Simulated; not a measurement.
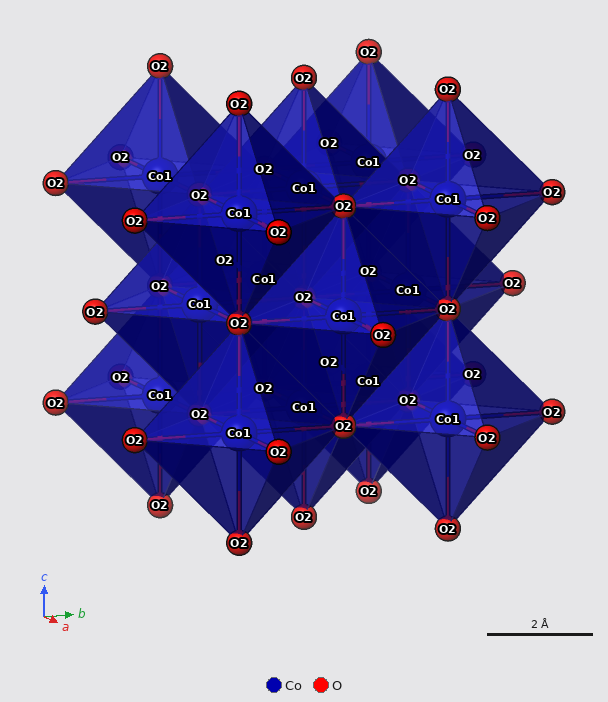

Figure 1. The input geometry of the first run (polyhedral view of the cell 4 times as large as that of the calculation, set on its symmetry axes, seen slightly off an axis; polyhedra are completed across the faces of the cell; atoms are numbered from 1 in the order of the input).

# CoO: a changed input and its effect

System: CoO (Fm-3m, 2 atoms in the cell).
Method of the first run: DFT PBEsol+U, scalar-relativistic, plane waves, PAW, Ueff = 1 eV on Co atom 1 d, spin-polarised.

The structure derives from an entry of the Crystallography Open Database. Text and figures count atoms from 1; the logs count them from 0 in places.

## Input, the first run
```yaml
crystal:
  lattice:
    - [0.0, 2.13150166, 2.13150166]
    - [2.13150166, 0.0, 2.13150166]
    - [2.13150166, 2.13150166, 0.0]
  atoms:
    - { symbol: Co, position: [0.0, 0.0, 0.0], spin: 3.0 }
    - { symbol: O, position: [0.5, 0.5, 0.5] }
basis:
  ecutwfc: 420
  ecutrho_ratio: 4
kpoints:
  mp_grid: { grid: [8, 8, 8] }
hamiltonian:
  xc: pbesol
  hubbard:
    sites:
      - { site: 0, l: d, u_eff: 1.0, starting_ns: [{ spin: up, occupation_matrix: s0up }, { spin: down, occupation_matrix: s0down }] }
    occupation_matrices:
      s0up:
        matrix:
          - [0.97, 0.0, 0.0, 0.0, 0.0]
          - [0.0, 0.97, 0.0, 0.0, 0.0]
          - [0.0, 0.0, 0.97, 0.0, 0.0]
          - [0.0, 0.0, 0.0, 0.97, 0.0]
          - [0.0, 0.0, 0.0, 0.0, 0.97]
      s0down:
        matrix:
          - [0.495, 0.0, 0.0, 0.0, 0.475]
          - [0.0, 0.02, 0.0, 0.0, 0.0]
          - [0.0, 0.0, 0.02, 0.0, 0.0]
          - [0.0, 0.0, 0.0, 0.97, 0.0]
          - [0.475, 0.0, 0.0, 0.0, 0.495]
    ns_hold: until_converged
scf:
  occupations: { method: gaussian, width: 0.05 }
  lower_state_search: "off"
  max_iter: 150
output:
  forces: true
  stress: true
  eigenvalues: true
  populations: true
  hubbard: { sites: [{ site: 0, l: d }] }
magnetization:
  spin_polarized: true
```

Launched with:
```bash
dft run input.yaml --threads 2 --pin off --max-ram 3072MiB --backend cpu --events-out ev --progress --plain --runs-dir out
```

Hardware: 2 threads of Arm Neoverse V2, 24 GiB of memory available, shared host.

## Output, shortened to warnings, some set-up lines, iterations and results (the first run)
```
Warning: crystal.symmetry: narrowed to the stabiliser of the occupation matrices — unitary ops 48 → 8; lowered by the specified shell (site 0, l: d); largest admitted image defect 8.9e-16, smallest excluded 4.8e-1 — at a splitting's scale: the group the occupation matrices' own texture admits
WARN: hamiltonian.hubbard: on 1 of 2 specified blocks the occupation matrix of this SCF's result fails the test of the specified filling. At site 0 ↓ (sites count from 0 in the list of atoms of the cell that this SCF solves) the least filled combination of the orbitals specified full has occupation 0.159, and the fullest combination of the orbitals specified empty has occupation 0.931; the …
Basis set: ecut = 420 eV, 339 PW (Γ), exchange–correlation on 48×48×48 points (8 copies of the dense FFT grid, shifted against one another)
Symmetry: 8 space group operations
k-points: 95 of 512
Initial density: superposition of atomic densities (chi_scale 0.1, normalization cell, long waves kept (reshape's long-wave potential 0.00 eV rms))
[...]
SCF iter   1: F=—  HF=-5653.457225 eV  |F-HF|=—  |Δ(HF+E_count)|=         —  Δρ=3.78e-1 (↑1.05e-1 ↓3.78e-1)  dr2=3.12e1  dr2_m=4.98e0  M=1.404 μB ∫|m|=1.404 μB  β_m=0.30  …
SCF iter   2: F=—  HF=-5651.175364 eV  |F-HF|=—  |Δ(HF+E_count)|=    2.28e0  Δρ=1.28e-1 (↑6.08e-2 ↓1.28e-1)  dr2=1.95e0  dr2_m=7.70e-1  M=3.002 μB ∫|m|=3.002 μB  β_m=1.00  …
SCF iter   3: F=—  HF=-5650.724229 eV  |F-HF|=—  |Δ(HF+E_count)|=   4.51e-1  Δρ=4.28e-2 (↑4.28e-2 ↓3.47e-2)  dr2=3.72e-1  dr2_m=1.85e-2  M=3.000 μB ∫|m|=3.005 μB  β_m=0.30  …
SCF iter   4: F=—  HF=-5650.873883 eV  |F-HF|=—  |Δ(HF+E_count)|=   1.50e-1  Δρ=3.41e-2 (↑1.00e-2 ↓3.41e-2)  dr2=7.54e-2  dr2_m=7.31e-2  M=2.953 μB ∫|m|=2.959 μB  β_m=0.30  …
SCF iter   5: F=—  HF=-5650.946722 eV  |F-HF|=—  |Δ(HF+E_count)|=   7.28e-2  Δρ=1.90e-2 (↑1.31e-2 ↓1.90e-2)  dr2=5.32e-2  dr2_m=2.35e-2  M=3.000 μB ∫|m|=3.008 μB  β_m=0.39  …
[... 23 lines ...]
SCF iter  29: F=-5651.846299 eV  HF=-5651.846299 eV  |F-HF|=5.90e-8  |Δ(HF+E_count)|=   3.92e-8  Δρ=1.33e-5 (↑8.82e-6 ↓1.33e-5)  dr2=6.34e-8  dr2_m=3.45e-9  M=2.943 μB …
SCF iter  30: F=-5651.846299 eV  HF=-5651.846299 eV  |F-HF|=1.45e-8  |Δ(HF+E_count)|=   8.68e-9  Δρ=7.91e-6 (↑3.58e-6 ↓7.91e-6)  dr2=1.67e-8  dr2_m=1.46e-9  M=2.943 μB …
SCF iter  31: F=-5651.846299 eV  HF=-5651.846299 eV  |F-HF|=2.27e-7  |Δ(HF+E_count)|=   4.50e-8  Δρ=2.59e-5 (↑1.50e-5 ↓2.59e-5)  dr2=2.37e-7  dr2_m=6.33e-9  M=2.943 μB …
SCF iter  32: F=-5651.846299 eV  HF=-5651.846299 eV  |F-HF|=1.03e-10  |Δ(HF+E_count)|=   4.69e-8  Δρ=1.34e-6 (↑5.64e-7 ↓1.34e-6)  dr2=2.12e-10  dr2_m=1.02e-10  M=2.943 μB …
SCF 1 converged in 32 iterations: F = -5651.846299 eV  dr2 = 2.12e-10
SCF converged after 32 iterations
an eigenvalue changed by more than its tolerance at an iteration that met the thresholds in force, so the SCF went on 2 times, its first undamped step at iteration 30: the last check found none over its tolerance
Magnetization: 2.9427 μB (12.9713 up, 10.0287 down)
Absolute magnetization: 2.9535 μB (∫|ρ↑−ρ↓|, with the PAW one-centre terms)
Spin contamination: 0.0072 ħ² per cell (⟨S²⟩ above its minimum at these occupations)
Per-site moments (μB) at R_I (Å): [(2.5086907893403922, 0.87924443475), (0.29041747502503734, 0.87924443475)]
Free energy (F): -5651.846299 eV
Harris-Foulkes:  -5651.846299 eV  (|F-HF|=1.03e-10)
Internal energy: -5651.845816 eV  (E = F + TS)
E sigma→0 (E₀):  -5651.846057 eV
Entropy (-TS):   -0.000483 eV (-0.242 meV/atom)
Fermi energy:    13.602534 eV
--- Per-component energies (eV) ---
  E_band       = -310.455095
  E_kinetic    = 616.487377
  E_local      = -3435.730006  (includes V_loc(G=0)·N_el)
  E_nonlocal   = 516.395148
  E_hartree    = 1407.376678
  E_xc         = -226.142762
  E_vxc        = -292.110463  (∫ρ·V_xc dr)
  E_hubbard    = 0.258224  (on-site DFT+U / exact-exchange correction)
  E_vhub       = -3.166870  (the Hubbard potential's part of the band-sum identity)
  E_paw        = -1638.653860  (= ΣΔE_a)
  E_vpaw       = -527.085468  (= ΣTr[D̂ρ^β])
  E_aug_tail   = 0.002491  (compensation charges beyond the density's cutoff)
  E_ewald      = -2892.062814
  E_core_change = 0.223707  (= ΣΔE_core)
  E_smearing   = -0.000483  (= −TS)
  E_closure    = -0.000000  (closes the sum)
  Σ components = -5651.846299   (vs F -5651.846299, Δ=0.00e0)
--- Specified on-site occupations, and those of the state reported ---
  electrons in the specified blocks: 6.8500 specified, 7.3666 found
  site 0 (l=d) ↓: largest change of an orbital's occupation 0.9115; electrons 2.0000 specified, 2.3943 found; spectral distance 0.2484
  site 0 (l=d) ↑: largest change of an orbital's occupation 0.0289; electrons 4.8500 specified, 4.9723 found; spectral distance 0.0558
--- Forces (eV/Å), atoms counted from 1 ---
  atom   1  Co    -0.00000000    -0.00000000    -0.00000000
  atom   2  O      0.00000000     0.00000000     0.00000000
  max |Σ_I F_I| component: 1.10e-29 eV/Å
--- Stress (GPa, compression-positive) ---
       -4.753190       1.361836       0.000000
        1.361836      -4.753190       0.000000
        0.000000       0.000000      -8.126496
  P = ⅓ Tr σ = -5.8776 GPa (-58.776 kbar)
Occupation matrices written to [file]
--- Löwdin populations: 2 sites ---
  site symbol       q [e]    m [muB]
     0     Co     15.8849     2.5776
     1      O      6.9853     0.3660
  spilling = 0.005644 (of n_electrons = 23.000000)
[...]
```

The input of the second run differs as follows (lines with − go, lines with + come):
```diff
-    - { symbol: Co, position: [0.0, 0.0, 0.0], spin: 3.0 }
+    - { symbol: Co, position: [0.0, 0.0, 0.0], spin: 1.0 }
-          - [0.97, 0.0, 0.0, 0.0, 0.0]
+          - [0.02, 0.0, 0.0, 0.0, 0.0]
-          - [0.495, 0.0, 0.0, 0.0, 0.475]
+          - [0.97, 0.0, 0.0, 0.0, 0.0]
-          - [0.0, 0.0, 0.02, 0.0, 0.0]
+          - [0.0, 0.0, 0.97, 0.0, 0.0]
-          - [0.475, 0.0, 0.0, 0.0, 0.495]
-    ns_hold: until_converged
+          - [0.0, 0.0, 0.0, 0.0, 0.02]
+    ns_hold: { iters: 5 }
```

What does this change do to the results?

With the same functional and potentials, the second run lies 36.8 meV per atom higher. The pressure goes from −5.88 to −9.26 GPa.

## Output, shortened to warnings, some set-up lines, iterations and results (the second run)
```
Warning: crystal.symmetry: narrowed to the stabiliser of the occupation matrices — unitary ops 48 → 8; lowered by the specified shell (site 0, l: d); largest admitted image defect 4.4e-16, smallest excluded 7.1e-1 — at a splitting's scale: the group the occupation matrices' own texture admits
WARN: hamiltonian.hubbard: on 2 of 2 specified blocks the occupation matrix of this SCF's result fails the test of the specified filling. At site 0 ↑ (sites count from 0 in the list of atoms of the cell that this SCF solves) the least filled combination of the orbitals specified full has occupation 0.994, and the fullest combination of the orbitals specified empty has occupation 0.989; the …
Basis set: ecut = 420 eV, 339 PW (Γ), exchange–correlation on 48×48×48 points (8 copies of the dense FFT grid, shifted against one another)
Symmetry: 8 space group operations
k-points: 95 of 512
Initial density: superposition of atomic densities (chi_scale 0.1, normalization cell, long waves kept (reshape's long-wave potential 0.00 eV rms))
[...]
SCF iter   1: F=—  HF=-5654.718787 eV  |F-HF|=—  |Δ(HF+E_count)|=         —  Δρ=3.46e-1 (↑2.10e-1 ↓3.46e-1)  dr2=4.89e1  dr2_m=1.13e0  M=0.224 μB ∫|m|=0.232 μB  β_m=0.30  …
SCF iter   2: F=—  HF=-5650.974746 eV  |F-HF|=—  |Δ(HF+E_count)|=    3.74e0  Δρ=1.49e-1 (↑8.35e-2 ↓1.49e-1)  dr2=3.53e0  dr2_m=7.30e-1  M=1.223 μB ∫|m|=1.272 μB  β_m=1.00  …
SCF iter   3: F=—  HF=-5650.287317 eV  |F-HF|=—  |Δ(HF+E_count)|=   6.87e-1  Δρ=5.51e-2 (↑3.59e-2 ↓5.51e-2)  dr2=5.19e-1  dr2_m=4.56e-2  M=1.363 μB ∫|m|=1.419 μB  β_m=1.00  …
SCF iter   4: F=—  HF=-5650.322596 eV  |F-HF|=—  |Δ(HF+E_count)|=   3.53e-2  Δρ=1.41e-2 (↑1.22e-2 ↓1.41e-2)  dr2=6.69e-2  dr2_m=3.51e-3  M=1.380 μB ∫|m|=1.424 μB  β_m=0.30  …
SCF iter   5: F=—  HF=-5650.406054 eV  |F-HF|=—  |Δ(HF+E_count)|=   8.35e-2  Δρ=2.09e-2 (↑1.04e-2 ↓2.09e-2)  dr2=9.39e-2  dr2_m=9.27e-3  M=1.422 μB ∫|m|=1.477 μB  β_m=0.43  …
[... 18 lines ...]
SCF iter  24: F=—  HF=-5651.772646 eV  |F-HF|=—  |Δ(HF+E_count)|=   6.79e-5  Δρ=3.85e-4 (↑1.39e-4 ↓3.85e-4)  dr2=1.22e-5  dr2_m=7.52e-6  M=2.963 μB ∫|m|=2.978 μB  β_m=0.68  …
SCF iter  25: F=—  HF=-5651.772623 eV  |F-HF|=—  |Δ(HF+E_count)|=   2.31e-5  Δρ=4.83e-4 (↑1.89e-4 ↓4.83e-4)  dr2=1.30e-5  dr2_m=1.28e-5  M=2.958 μB ∫|m|=2.973 μB  β_m=0.80  …
SCF iter  26: F=—  HF=-5651.772647 eV  |F-HF|=—  |Δ(HF+E_count)|=   2.40e-5  Δρ=2.16e-4 (↑2.50e-5 ↓2.16e-4)  dr2=1.83e-6  dr2_m=2.18e-6  M=2.962 μB ∫|m|=2.977 μB  β_m=0.89  …
SCF iter  27: F=-5651.772656 eV  HF=-5651.772656 eV  |F-HF|=3.47e-9  |Δ(HF+E_count)|=   9.30e-6  Δρ=1.74e-5 (↑4.04e-6 ↓1.74e-5)  dr2=1.55e-8  dr2_m=1.53e-8  M=2.961 μB …
SCF 1 converged in 27 iterations: F = -5651.772656 eV  dr2 = 1.55e-8
SCF converged after 27 iterations
Magnetization: 2.9609 μB (12.9804 up, 10.0196 down)
Absolute magnetization: 2.9754 μB (∫|ρ↑−ρ↓|, with the PAW one-centre terms)
Spin contamination: 0.0077 ħ² per cell (⟨S²⟩ above its minimum at these occupations)
Per-site moments (μB) at R_I (Å): [(2.5235570316048386, 0.87924443475), (0.3161777550818237, 0.87924443475)]
Free energy (F): -5651.772656 eV
Harris-Foulkes:  -5651.772656 eV  (|F-HF|=3.47e-9)
Internal energy: -5651.770072 eV  (E = F + TS)
E sigma→0 (E₀):  -5651.771364 eV
Entropy (-TS):   -0.002584 eV (-1.292 meV/atom)
Fermi energy:    13.592858 eV
--- Per-component energies (eV) ---
  E_band       = -311.162612
  E_kinetic    = 616.319069
  E_local      = -3434.309761  (includes V_loc(G=0)·N_el)
  E_nonlocal   = 515.669390
  E_hartree    = 1406.220567
  E_xc         = -226.089599
  E_vxc        = -292.052322  (∫ρ·V_xc dr)
  E_hubbard    = 0.412997  (on-site DFT+U / exact-exchange correction)
  E_vhub       = -2.865885  (the Hubbard potential's part of the band-sum identity)
  E_paw        = -1638.156121  (= ΣΔE_a)
  E_vpaw       = -526.369477  (= ΣTr[D̂ρ^β])
  E_aug_tail   = 0.002492  (compensation charges beyond the density's cutoff)
  E_ewald      = -2892.062814
  E_core_change = 0.223707  (= ΣΔE_core)
  E_smearing   = -0.002584  (= −TS)
  E_closure    = -0.000000  (closes the sum)
  Σ components = -5651.772656   (vs F -5651.772656, Δ=0.00e0)
--- Specified on-site occupations, and those of the state reported ---
  electrons in the specified blocks: 6.8500 specified, 7.3838 found
  site 0 (l=d) ↑: largest change of an orbital's occupation 0.9685; electrons 3.9000 specified, 4.9769 found; spectral distance 0.9684
  site 0 (l=d) ↓: largest change of an orbital's occupation 0.8099; electrons 2.9500 specified, 2.4069 found; spectral distance 0.6463
--- Forces (eV/Å), atoms counted from 1 ---
  atom   1  Co     0.00000000     0.00000000     0.00000000
  atom   2  O      0.00000000     0.00000000    -0.00000000
  max |Σ_I F_I| component: 5.92e-30 eV/Å
--- Stress (GPa, compression-positive) ---
      -14.203675       0.000000       0.000000
        0.000000      -7.784482       0.000000
        0.000000       0.000000      -5.788435
  P = ⅓ Tr σ = -9.2589 GPa (-92.589 kbar)
Occupation matrices written to [file]
--- Löwdin populations: 2 sites ---
  site symbol       q [e]    m [muB]
     0     Co     15.8994     2.5669
     1      O      6.9710     0.3984
  spilling = 0.005637 (of n_electrons = 23.000000)
--- Occupation matrices: 1 shell (run DFT+U table (all-electron-ortho-atomic); ε = 1.77e-2) ---
  Co0 d_3D: site group Oh (m-3m)
  Co0 d_3D up     Tr n = 4.9769  λ = 0.987 0.996 0.998 0.998 0.999  [5× z2 0.20 (T2g 0.60) T2g(0.60)]
[...]
```

## The two runs side by side

| quantity | the first run | the second run |
| --- | --- | --- |
| outcome | converged | converged |
| free energy per atom (eV) | −2825.9231 | −2825.8863 |
| energy per atom, smearing taken to zero (eV) | −2825.9230 | −2825.8857 |
| gap on the mesh (eV) | 0.00 | 0.00 |
| net moment of the cell (μB) | 2.94 | 2.96 |
| absolute moment of the cell (μB) | 2.95 | 2.98 |
| pressure (GPa) | −5.88 | −9.26 |
| largest force (eV/Å) | 0.000 | 0.000 |
| irreducible k-points | 95 | 95 |
| plane waves at Γ | 339 | 339 |
| SCF iterations | – | 27 |
| wall time (shared host) | 7.8 s | 6.1 s |

For both runs: Warnings: the typed occupations were not kept; the occupation matrices lower the symmetry. For the first run: The cell is under a tension of 5.9 GPa at this level, so it is not at its volume of zero pressure.
